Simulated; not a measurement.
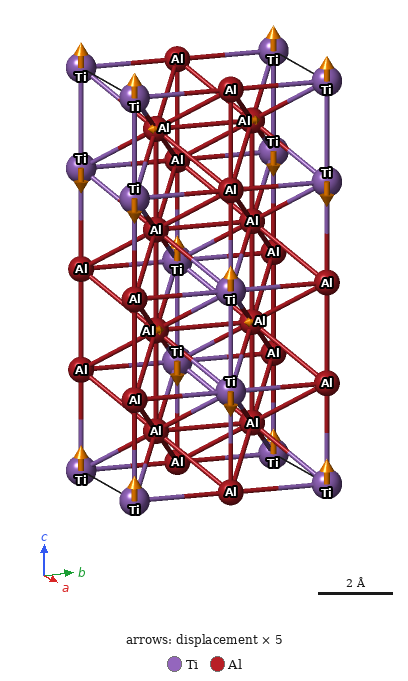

This is a relaxation of an interface cell of composition TiAl3. The starting structure is drawn; orange arrows show the displacements (the part carried along by the change of the cell is left out), magnified 5 times.

A ball-and-stick model of the cell of the calculation, seen slightly off an axis.

Case: antiphase boundary on (1 1 0), shift by [0.5, 0.5, 0] of the cube.

Method: DFT PBE, scalar-relativistic, plane waves, PAW.

Input file:
```yaml
crystal:
  lattice:
    - [3.9797267091, 0.0, 0.0]
    - [0.0, 5.6281834865, 0.0]
    - [0.0, 0.0, 11.256366973]
  atoms:
    - { symbol: Ti, position: [0.0, 0.0, 0.0] }
    - { symbol: Ti, position: [0.0, 0.5, 0.25] }
    - { symbol: Al, position: [0.0, 0.5, 0.0] }
    - { symbol: Al, position: [0.0, 0.0, 0.25] }
    - { symbol: Al, position: [0.5, 0.75, 0.125] }
    - { symbol: Al, position: [0.5, 0.25, 0.375] }
    - { symbol: Al, position: [0.5, 0.25, 0.125] }
    - { symbol: Al, position: [0.5, 0.75, 0.375] }
    - { symbol: Al, position: [0.0, 1.0, 0.5] }
    - { symbol: Al, position: [0.0, 0.5, 0.75] }
    - { symbol: Ti, position: [0.0, 0.5, 0.5] }
    - { symbol: Ti, position: [0.0, 0.0, 0.75] }
    - { symbol: Al, position: [0.5, 0.75, 0.625] }
    - { symbol: Al, position: [0.5, 0.25, 0.875] }
    - { symbol: Al, position: [0.5, 0.25, 0.625] }
    - { symbol: Al, position: [0.5, 0.75, 0.875] }
basis:
  ecutwfc: 420
kpoints:
  mp_grid: { grid: [8, 6, 3] }
hamiltonian:
  xc: pbe
scf:
  occupations: { method: gaussian, width: 0.1 }
output:
  forces: true
  stress: true
  eigenvalues: true
  populations: true
  write_density: true
  write_potential: true
  elf: true
  volumetric_format: npy
relax:
  adjacent_minimum: "off"
  f_tol: 0.02
  max_steps: 45
  cell: { fix: [a, b, alpha, beta, gamma], stress_tol: 0.1 }
```

Launched with:
```bash
dft run input.yaml --threads 4 --pin off --max-ram 11264MiB --backend cpu --events-out ev --progress --plain --runs-dir out
```

**Which element moves most?**

Titanium: up to 0.14 Å, against 0.05 Å for aluminium.

**What happened in the run?**

The largest moves relative to the cell, 0.14 Å, are those of Ti1, Ti2, Ti11 and Ti12. Ti11 goes along +c. By element the largest moves are Ti 0.14 Å, Al 0.05 Å. The drawn cell changes as follows: a unchanged at 3.980 Å, b unchanged at 5.628 Å, c 11.256 → 11.552 Å (+2.6 %); the volume changes by +2.6 %. Some distances before and after: Ti1–Ti12 2.814 → 3.173 Å, Al14–Al16 2.814 → 2.912 Å, Al14–Al16 (another image) 2.814 → 2.716 Å, Al13–Al16 2.814 → 2.888 Å. Over 4 accepted moves (5 points after the start) the energy falls by 0.387 eV per cell of the calculation. Largest force component: 1.1 eV/Å at the start, 0.0012 eV/Å at the end. Pressure: 1.44 GPa at the start and −1.34 GPa at the end. The SCF was repeated once at an unchanged geometry on a basis and grid sized afresh for the cell, which shifted the energy by 3.3 meV per cell of the calculation at most.

Cost: a run of the PBE cell relaxation behind this (16 atoms in its input) took 46 s of wall time on 4 threads of Intel Xeon Platinum 8488C (Sapphire Rapids), with a peak memory of 1.1 GiB. The host was shared with other jobs. The program was a development build.
